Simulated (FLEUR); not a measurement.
## A series of single points on CaF2

System: CaF2 (Fm-3m, 3 atoms in the cell).
Method: Kohn-Sham DFT of a periodic cell, PBE, all-electron, no spin polarisation (FLEUR MaX-R8.1 (later development tree)).

The 7 runs differ only in the geometry, by an even scaling of the cell at fixed fractional positions. The structure derives from an entry of the Crystallography Open Database.

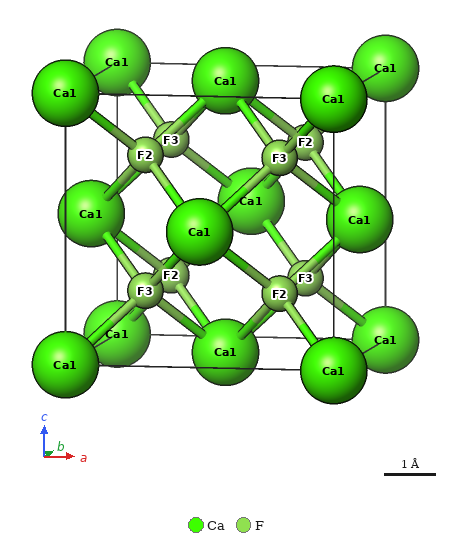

Figure 1. The structure of run 4 (ball-and-stick view of the cell 4 times as large as that of the calculation, set on its symmetry axes, seen slightly off an axis; atoms are numbered from 1 in the order of the input).

**Input of run 4**
```
<?xml version="1.0" encoding="UTF-8" standalone="no"?>
<fleurInput fleurInputVersion="0.39">
   <comment>
      CaF2                                                                                                
   </comment>
   <calculationSetup>
      <cutoffs Kmax="4.32" Gmax="13.4" GmaxXC="13.4" numbands="0"/>
      <scfLoop itmax="60" minDistance="0.00001" maxIterBroyd="15" imix="Anderson" alpha="0.05" precondParam="0.0" spinf="2.0" sdNocoIR="T"/>
      <coreElectrons ctail="T" frcor="F" kcrel="0" coretail_lmax="0"/>
      <xcFunctional name="pbe" relativisticCorrections="F"/>
      <magnetism jspins="1"/>
      <soc l_soc="F" theta="0.0" phi="0.0" spav="F"/>
      <expertModes spex="0" secvar="F"/>
      <geometryOptimization l_f="T" forcealpha="1.0" forcemix="BFGS" epsdisp="0.0005" epsforce="0.0002"/>
      <ldaU l_linMix="F" mixParam="0.05" spinf="1.0"/>
   </calculationSetup>
   <cell>
      <bzIntegration valenceElectrons="24.0" mode="hist" fermiSmearingEnergy="0.00183747">
         <kPointListSelection listName="default-1"/>
         <!-- k-points included here -->
         <xi:include xmlns:xi="http://www.w3.org/2001/XInclude" href="kpts.xml"> </xi:include>
      </bzIntegration>
      <!-- symmetry operations included here -->
      <xi:include xmlns:xi="http://www.w3.org/2001/XInclude" href="sym.xml"> </xi:include>
      <bulkLattice scale="1.0">
         <bravaisMatrix>
            <row-1>    0.0000000000000000     5.1608420462825997     5.1608420462825997</row-1>
            <row-2>    5.1608420462825997     0.0000000000000000     5.1608420462825997</row-2>
            <row-3>    5.1608420462825997     5.1608420462825997     0.0000000000000000</row-3>
         </bravaisMatrix>
      </bulkLattice>
   </cell>
   <atomSpecies>
      <species name="Calcium (Ca)" element="Ca" atomicNumber="20">
         <mtSphere radius="2.27" gridPoints="777" logIncrement="0.015"/>
         <atomicCutoffs lmax="9" lnonsphr="7"/>
         <electronConfig flipSpins="F">
            <coreConfig>(1s1/2) (2s1/2) (2p1/2) (2p3/2)</coreConfig>
            <valenceConfig>(3s1/2) (3p1/2) (3p3/2) (4s1/2)</valenceConfig>
         </electronConfig>
         <energyParameters s="4" p="3" d="3" f="4"/>
         <lo type="SCLO" l="0" n="3" eDeriv="0"/>
         <lo type="HELO" l="1" n="4" eDeriv="0"/>
         <lo type="HELO" l="1" n="4" eDeriv="1"/>
         <lo type="SCLO" l="2" n="3" eDeriv="2"/>
         <lo type="SCLO" l="3" n="4" eDeriv="2"/>
      </species>
      <species name="Fluorine (F)" element="F" atomicNumber="9">
         <mtSphere radius="1.74" gridPoints="593" logIncrement="0.018"/>
         <atomicCutoffs lmax="8" lnonsphr="6"/>
         <electronConfig flipSpins="F">
            <coreConfig>(1s1/2)</coreConfig>
            <valenceConfig>(2s1/2) (2p1/2) (2p3/2)</valenceConfig>
            <stateOccupation state="(2p1/2)" spinUp="0.833333" spinDown="0.833333"/>
            <stateOccupation state="(2p3/2)" spinUp="1.666667" spinDown="1.666667"/>
         </electronConfig>
         <energyParameters s="2" p="2" d="3" f="4"/>
         <lo type="SCLO" l="0" n="2" eDeriv="2"/>
         <lo type="SCLO" l="1" n="2" eDeriv="2"/>
         <lo type="SCLO" l="2" n="3" eDeriv="2"/>
      </species>
   </atomSpecies>
   <atomGroups>
      <atomGroup species="Calcium (Ca)">
         <relPos label="                   1">.0000000000 .0000000000 .0000000000</relPos>
         <force calculate="T" relaxXYZ="TTT"/>
      </atomGroup>
      <atomGroup species="Fluorine (F)">
         <relPos label="                   2">-1.000/4.000 -1.000/4.000 -1.000/4.000</relPos>
         <relPos label="                   3">1.000/4.000 1.000/4.000 1.000/4.000</relPos>
         <force calculate="T" relaxXYZ="TTT"/>
      </atomGroup>
   </atomGroups>
   <output dos="F" band="F" slice="F">
      <checks vchk="F" cdinf="F"/>
      <bandDOS minEnergy="-.5*Htr" maxEnergy="0.5*Htr" sigma="0.015" storeEVData="T"/>
      <vacuumDOS vacdos="F" integ="F" star="F" nstars="0" locx1="0.0" locy1="0.0" locx2="0.0" locy2="0.0" nstm="0" tworkf="0.0"/>
      <unfoldingBand unfoldBand="F" supercellX="1" supercellY="1" supercellZ="1"/>
      <plotting iplot="0" polar="F">
         <plot TwoD="T" vec1="  1.0  0.0  0.0" vec2="  0.0  1.0  0.0" vec3="  0.0  0.0  1.0" zero="  0.0  0.0  0.0" file="plot"/>
      </plotting>
      <chargeDensitySlicing numkpt="0" minEigenval="0.0" maxEigenval="0.0" nnne="0" pallst="F"/>
      <specialOutput eonly="F"/>
      <moessbauerParams electricFieldGradient="T" isomerShift="T" coreHyperfine="T" valenceHyperfine="T"/>
      <magneticCircularDichroism mcd="F" energyLo="-10.0" energyUp="0.0"/>
   </output>
  <!-- We include the file relax.xml here to enable relaxations (see documentation) -->
  <xi:include xmlns:xi="http://www.w3.org/2001/XInclude" href="relax.xml"> <xi:fallback/> </xi:include>
</fleurInput>
```

Command:
```bash
inpgen -f crystal.txt -profile fastHighL; fleur_MPI
```

Lattice vectors (Å) and fractional positions of run 4:
```
   0.000000    2.731000    2.731000
   2.731000    0.000000    2.731000
   2.731000    2.731000    0.000000
Ca  0.000000  0.000000  0.000000
F   0.750000  0.750000  0.750000
F   0.250000  0.250000  0.250000
```

Run 5 has the same physical settings and fractional positions; its lattice vectors (Å) are:
```
   0.000000    2.749087    2.749087
   2.749087    0.000000    2.749087
   2.749087    2.749087    0.000000
```

**Results, with one run withheld**

```tsv
run	volume per atom (Å³)	free energy per atom, from the lowest run given (meV)	gap on the mesh (eV)
1	12.764	27.49	7.66
2	13.036	15.36	7.53
3	13.308	6.94	7.41
4	13.579	1.91	7.29
5	13.851	?	?
6	14.122	0.00	7.06
7	14.394	3.06	6.95
```

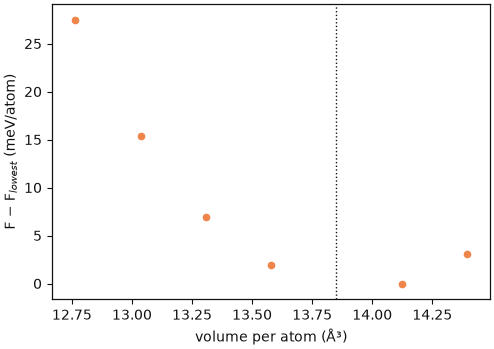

Figure 2. Free energy per atom of the runs given; the dotted line marks run 5.

What should run 5 give?

A cubic polynomial in V^(−2/3) (the Birch–Murnaghan form), fitted to the 6 runs given, misses them by at most 0.10 meV per atom. With x = V^(−2/3) − 0.17626 Å⁻², it reads F = 2.7746 + 1847.6 x + 2.5864e+05 x² − 55969 x³ (meV per atom). At run 5 it gives −0.40 meV per atom, and the run itself gives −0.11. The fit has its minimum at 13.934 Å³ per atom, where V d²F/dV² gives 79 GPa: the bulk modulus at this level, since symmetry fixes the shape and the positions. The gap on the mesh goes, without turning, from 7.66 eV in run 1 to 6.95 eV in run 7; run 5 has 7.17 eV. These are gaps of this functional on this mesh, which can miss the band edges; they aren't the measured gap.

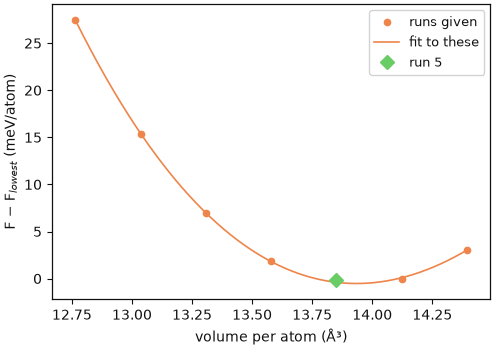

Figure 3. The fit and the withheld run.

**Output (run 5)**
```
Welcome to FLEUR        (www.flapw.de)
      MaX-Release 8.1          (www.max-centre.eu)

 ========== k-point set info ==========
 Selected k-point list: default-1
 k-point list type: mesh
 8 x 8 x 8
 Number of k points: 29

 ------------Calculation Setup---------------------------
 Number of MPI-tasks      :            1
 Number of PE/node        :            1
 Number of OMP-threads    :            1
 Most efficient MPI parallelization for:
           1          29
 Additional eigenvalue parallelization possible
 Number of basis functions:          497
 Approximate size of matrices (H+S) per k-point:         0.004 GB
 --------------------------------------------------------

 Iteration:     1   Distance:      16.58923977 me/bohr^3

 Iteration:     2   Distance:      14.15596036 me/bohr^3

 Iteration:     3   Distance:       4.55204866 me/bohr^3

 Iteration:     4   Distance:       5.01855251 me/bohr^3

 Iteration:     5   Distance:       0.59609813 me/bohr^3

 Iteration:     6   Distance:       1.16648514 me/bohr^3

 Iteration:     7   Distance:       0.14406795 me/bohr^3

 Iteration:     8   Distance:       0.10727440 me/bohr^3

 Iteration:     9   Distance:       0.03598248 me/bohr^3

 Iteration:    10   Distance:       0.00145582 me/bohr^3

 Iteration:    11   Distance:       0.00102053 me/bohr^3

 Iteration:    12   Distance:       0.00042222 me/bohr^3

 Iteration:    13   Distance:       0.00027170 me/bohr^3

 Iteration:    14   Distance:       0.00000470 me/bohr^3

 ********************************************************************
 Run finished successfully
 Stop message:
   all done
 ********************************************************************
```

Wall time of the runs with 3 atoms in the input: PBE equation of state (6 runs), 23 to 26 s each; PBE single point, 35 s. They ran on one thread of Arm Neoverse V2. The times give a sense of scale, and aren't a controlled comparison. The hosts were shared, so the times are rough.
